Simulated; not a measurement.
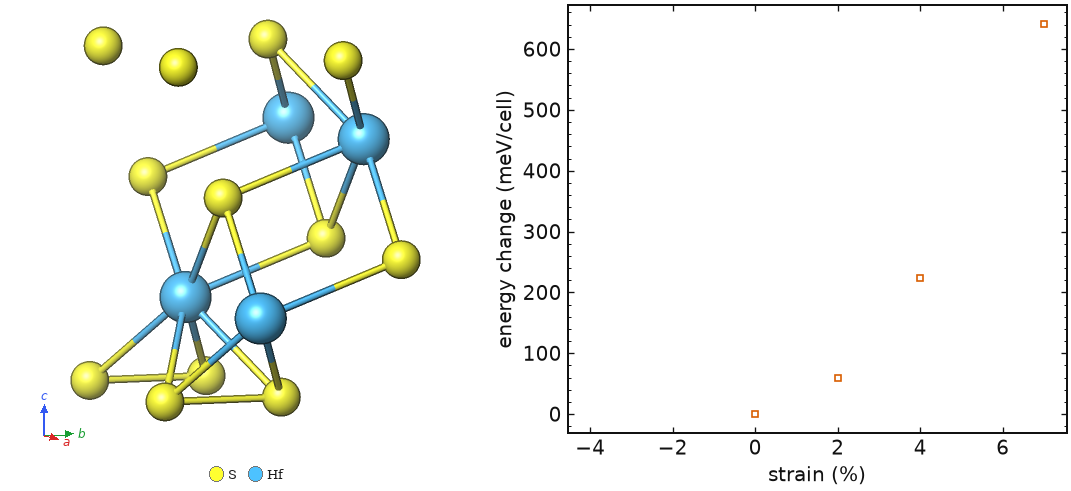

The figure shows the energy change against strain for HfS₃ (a slab or sheet, periodic in two directions). The slab (repeated in the plane, vacuum cut away) is drawn beside the plot.

Structure:
```xyz
8
Lattice="3.5813 0.0000 0.0000 0.0000 5.0696 0.0000 0.0000 0.0000 37.7979" Properties=species:S:1:pos:R:3 pbc="T T T"
S     0.8953    3.1957   15.9613
S     0.8953    1.0969   15.9613
Hf    2.6860    2.1463   17.5174
S     2.6860    4.6811   18.4182
S     0.8953    2.1464   19.3797
Hf    0.8953    4.6812   20.2805
S     2.6860    0.6610   21.8366
S     2.6860    3.6318   21.8366
```

Computed with an electronic-structure code: a free-standing sheet under strain in its plane, atoms relaxed at each strain, energy counts from the given unstrained cell, the sheet is isolated along c, plane waves with PAW datasets, Γ-centred k mesh. Level: PBE with D3(BJ), no spin polarisation.

- wave cutoff: 420 eV
- k mesh: 8×6×1
- occupations: Gaussian
- smearing width: 0.02 eV
- boundary: isolated
- strain kind: biaxial

The points at strain −4 % and −2 % are left out of the plot. What values does the calculation give there?

```
strain (%)  energy change (meV/cell)
        -4                       273
        -2                        65
```

Keep in mind: a crossing between the sampled k points may be missed; xc potential rough in thin density.

Wall time of the runs with 8 atoms in the input: PBE+D3(BJ) relaxation (5 runs), 67 s to 1.9 min each on 2 threads (processor not recorded); PBE+D3(BJ) cell relaxation, 3 min on 2 threads of Intel Xeon Platinum 8488C (Sapphire Rapids). The times give a sense of scale, and aren't a controlled comparison. Some hosts were shared, and the program was a development build.
